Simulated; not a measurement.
The compound is NaYF4 (space group P4/mmm, No. 123), taken as the input geometry of an electronic-structure calculation (not necessarily at equilibrium).

Space group P4/mmm (No. 123). a = 3.781 Å, b = 3.781 Å, c = 5.427 Å, α = 90.00°, β = 90.00°, γ = 90.00°
```tsv
atom	site	symmetry	x	y	z
Na	1a	4/mmm	0.0000	0.0000	0.0000
Y	1d	4/mmm	0.5000	0.5000	0.5000
F	4i	2mm.	0.5000	0.0000	0.7339
```

Bonds are taken as F–Na below 2.7 Å and F–Y below 2.6 Å; no other contact counts. Simplification: prune 0- and 1-connected atoms, fold 2-connected ones into links.

Derive the underlying net.

The result is a binodal (4,8)-connected, three-periodic net: F is a 4-connected node; Na and Y are 8-connected nodes, in the ratio 2:1. It is the flu net, known from fluorite. It is a single net, without interpenetration.

| node | links | point symbol | coordination sequence |
| --- | --- | --- | --- |
| F | 4 | 4⁶ | 4 22 24 82 64 182 124 322 |
| Na and Y | 8 | 4¹²·6¹²·8⁴ | 8 12 48 42 128 92 248 162 |

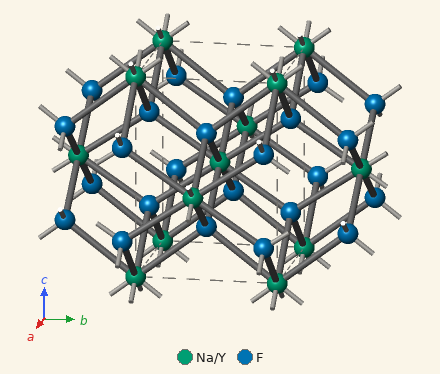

Nodes are coloured by topological kind. Edges to nodes outside the piece are drawn as stubs.

Run time: the PBEsol single point behind this (18 atoms in its input) took 4.7 s on 4 threads of Arm Neoverse N1. Command: `dft run input.yaml --threads 4 --pin off --max-ram 5120MiB --backend cpu --events-out ev --progress --plain --runs-dir out`. The host was shared with other jobs. The program was a development build.
